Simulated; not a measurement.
A series of calculations on SbPt

### Relaxation

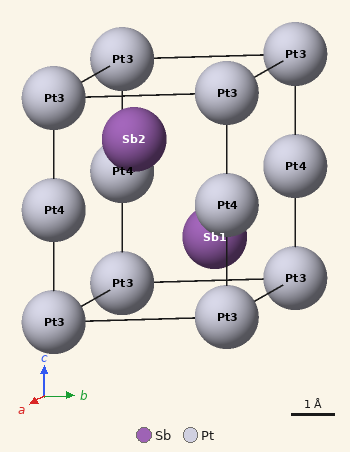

A crystal of SbPt (set up in P6_3/mmc), before the relaxation. The picture is a spheres-only view of the cell of the calculation, seen slightly off an axis.

Level of theory: DFT PBEsol, scalar-relativistic, plane waves, PAW.

The input:
```yaml
crystal:
  lattice:
    - [4.1299978706, 0.0, 0.0]
    - [-2.0649989353, 3.5766830735, 0.0]
    - [0.0, 0.0, 5.472]
  atoms:
    - { symbol: Sb, position: [0.3333333333, 0.6666666667, 0.25] }
    - { symbol: Sb, position: [0.6666666667, 0.3333333333, 0.75] }
    - { symbol: Pt, position: [0.0, 0.0, 0.0] }
    - { symbol: Pt, position: [0.0, 0.0, 0.5] }
basis:
  ecutwfc: 420
kpoints:
  mp_grid: { grid: [12, 12, 8] }
hamiltonian:
  xc: pbesol
scf:
  occupations: { method: gaussian, width: 0.1 }
output:
  forces: true
  stress: true
  eigenvalues: true
relax:
  adjacent_minimum: "off"
  f_tol: 0.005
  max_steps: 80
  cell: { stress_tol: 0.05 }
```

Run as
```bash
dft run input.yaml --threads 1 --pin off --max-ram 2560MiB --backend cpu --events-out ev --progress --plain --runs-dir out
```

### Predict the outcome.

Over 2 accepted moves (4 points after the start) the energy falls by 3.7 meV per atom. All forces vanish by symmetry, so only the cell relaxes. The pressure goes from 2.70 to −0.01 GPa. The line search rejected the trial step at point 1 of the run, counted from 0. At 1 point the geometry stayed and the basis and grid were re-selected for the new cell (energy shift of 0.2 meV per atom at most each time). No atom moves by more than 0.005 Å relative to the cell. The volume changes by +1.9 %, with a = b 4.130 → 4.171 Å (+1.0 %), c 5.472 → 5.468 Å (−0.1 %). Among the contacts that change: Sb1–Pt3 2.749 → 2.769 Å. The space group stays P6_3/mmc (No. 194). The run took 83 s on 1 thread of Arm Neoverse V1 (shared host), peak memory 0.51 GiB.

After the run, drawn alike:

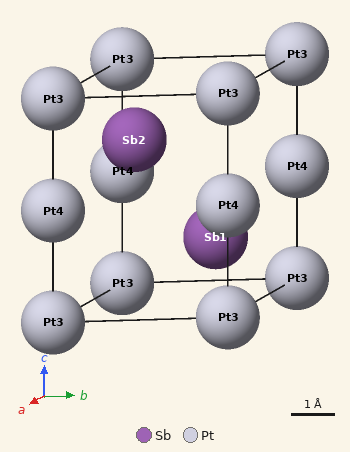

### Relaxation

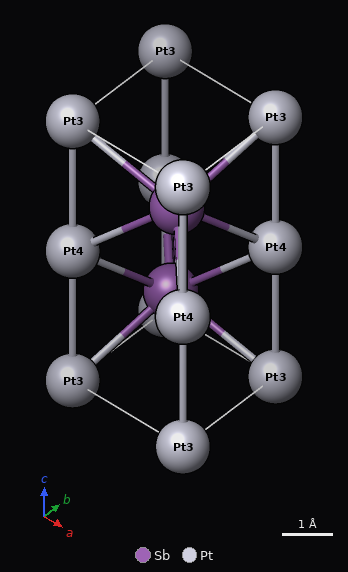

This is the input geometry for a relaxation of crystalline SbPt (set up in P6_3/mmc). Style: ball-and-stick. Shown: the cell of the calculation, from a free direction.

Case: uniaxial strain along c of +4.5 %; a, b and atoms relaxed.

All numbers below come from DFT PBEsol, scalar-relativistic, plane waves, PAW.

Input
```yaml
crystal:
  lattice:
    - [4.1238625608, 0.0, 0.0]
    - [-2.0619312804, 3.5713697394, 0.0]
    - [0.0, 0.0, 5.7145687275]
  atoms:
    - { symbol: Sb, position: [0.3333333338, 0.6666666662, 0.25] }
    - { symbol: Sb, position: [0.6666666662, 0.3333333338, 0.75] }
    - { symbol: Pt, position: [0.0, 0.0, 0.0] }
    - { symbol: Pt, position: [0.0, 0.0, 0.5] }
basis:
  ecutwfc: 420
kpoints:
  mp_grid: { grid: [12, 12, 10] }
hamiltonian:
  xc: pbesol
scf:
  occupations: { method: gaussian, width: 0.1 }
output:
  forces: true
  stress: true
  eigenvalues: true
relax:
  adjacent_minimum: "off"
  f_tol: 0.008
  max_steps: 40
  cell: { stress_tol: 0.015, fix: [c, angles] }
```

Launched with:
```bash
dft run input.yaml --threads 1 --pin off --max-ram 2560MiB --backend cpu --events-out ev --progress --plain --runs-dir out
```

**Predict the outcome.**

No atom moves by more than 0.005 Å relative to the cell. The drawn cell changes as follows: a = b 4.124 → 4.101 Å (−0.5 %), c unchanged at 5.715 Å; the volume changes by −1.1 %. Near-neighbour distances that change, for instance: Sb1–Pt3 2.777 → 2.765 Å. The space group stays P6_3/mmc (No. 194). After 2 accepted moves (4 points after the start) the energy has fallen by 1.1 meV per atom. All forces vanish by symmetry, so only the cell relaxes. The pressure goes from −3.16 to −1.75 GPa. The line search rejected the trial step at point 1 of the run, counted from 0. The SCF was repeated once at an unchanged geometry on a basis and grid sized afresh for the cell, which shifted the energy by 0.1 meV per atom at most. The run took 3.7 min on 1 thread of Arm Neoverse V1, with other jobs on the host, peak memory 0.82 GiB.

### A change

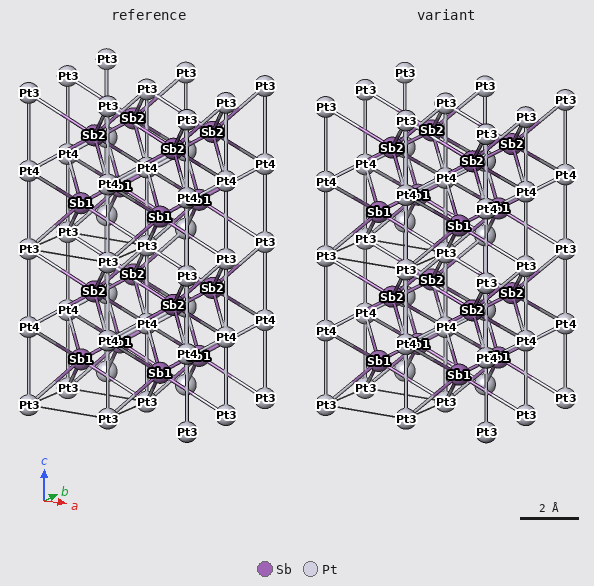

Left: solid SbPt (set up in P6_3/mmc). Right: the same structure after one change, at the same scale. The picture is a ball-and-stick view of the cell of the calculation, repeated 2 × 2 × 2 with one cell outlined, seen slightly off an axis.

All numbers below come from DFT PBEsol, scalar-relativistic, plane waves, PAW. (plane-wave cutoff 420 eV; k-point mesh 12 × 12 × 10; occupations gaussian; smearing width 0.1 eV; no spin polarisation)

Question: What was changed?

Answer: Uniaxial strain along c, −4.5 %, is applied. The a and b axes and the atoms are relaxed.

Question: What does the change do?

Answer: It costs 32.2 meV per atom. The pressure goes from 0.0 to 3.9 GPa. The principal stresses (compression positive) are 11.8 GPa along c and none across it. The volume changes by −1.7 %, with a = b 4.171 → 4.231 Å (+1.5 %), c 5.468 → 5.222 Å (−4.5 %). The atoms keep their places relative to the cell (all moves are under 0.005 Å). Among the bonded contacts that change: Pt–Pt 2.734 → 2.611 Å. The space group stays P6_3/mmc (No. 194).

### Series

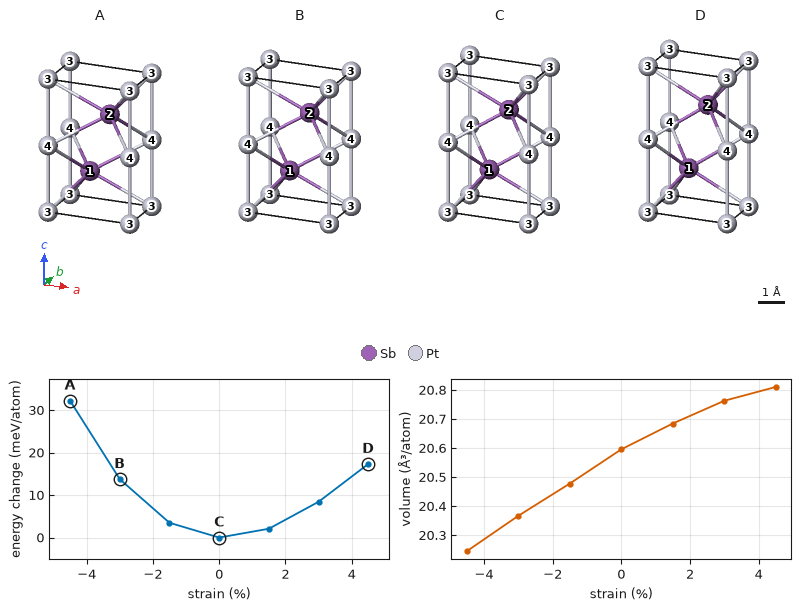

Members of a series of calculations on crystalline SbPt (set up in P6_3/mmc), marked on the first curve. A ball-and-stick model of the cell of the calculation, seen slightly off an axis.

These are results of DFT PBEsol, scalar-relativistic, plane waves, PAW, not measurements. Set-up: plane-wave cutoff 420 eV; k-point mesh 12 × 12 × 10; occupations gaussian; smearing width 0.1 eV; no spin polarisation.

> Which kind of strain is it, and how does the structure respond?

Uniaxial strain along c; a, b and atoms relaxed. A (strain −4.5 %): energy change 32.2 meV/atom, volume 20.24 Å³ per atom. B (strain −3.0 %): energy change 13.8 meV/atom, volume 20.37 Å³ per atom. C (strain 0.0 %): energy change 0.0 meV/atom, volume 20.60 Å³ per atom. D (strain 4.5 %): energy change 17.3 meV/atom, volume 20.81 Å³ per atom. The rest compares A with D. Cell: a = b 4.231 → 4.101 Å (−3.1 %), c 5.222 → 5.715 Å (+9.4 %). Volume +2.8 %. Near-neighbour distances before and after: Pt–Pt 2.611 → 2.857 Å, Pt–Sb 2.770 → 2.765 Å.
